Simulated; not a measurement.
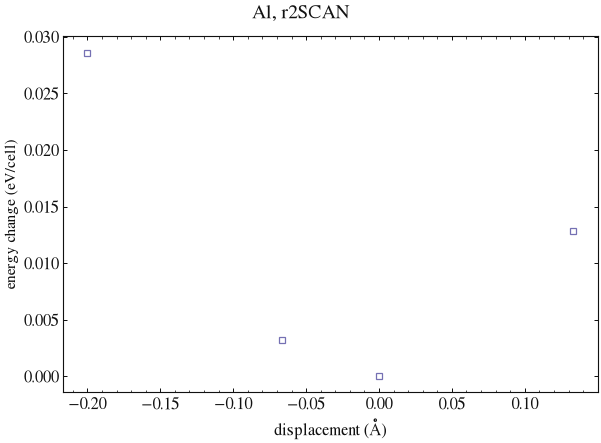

The plot gives the computed energy change against displacement for Al, space group P6_3/mmc (No. 194).

The given structure:
```xyz
4
Lattice="2.8222 0.0000 0.0000 -1.4111 2.4441 0.0000 0.0000 0.0000 9.2621" Properties=species:S:1:pos:R:3 pbc="T T T"
Al    0.0000    0.0000    0.0000
Al    0.0000    1.6294    2.3155
Al    0.0000    0.0000    4.6310
Al    1.4111    0.8147    6.9465
```

Method: one atom of a crystal moved along a line, all else fixed, by plane-wave density functional theory with PAW datasets, free energies less that of the undisturbed cell; scalar-relativistic. Level: r2SCAN, no spin polarisation.

- wave cutoff: 500 eV
- k mesh: 18×18×6
- occupations: Gaussian
- smearing width: 0.15 eV
- k shift: (0, 0, 0) (mesh steps)
- start: relaxed
- moved atom: 2
- direction: (−0.5, −0.866, 0) (Cartesian unit vector)

Question: Is the given structure stable along this path?

Answer: Yes: the energy rises on both sides of the starting structure, which is therefore a minimum along this path.

Time and hardware: 4 of the runs behind this (r2SCAN single point; inputs of 4 atoms) took 11 s to 1.8 min of wall time each, on one thread of Arm Neoverse V2. Launch command: `dft run input.yaml --threads 1 --pin off --max-ram 2560MiB --backend cpu --events-out ev --progress --plain --runs-dir out`. The hosts were shared, and the program was a development build.
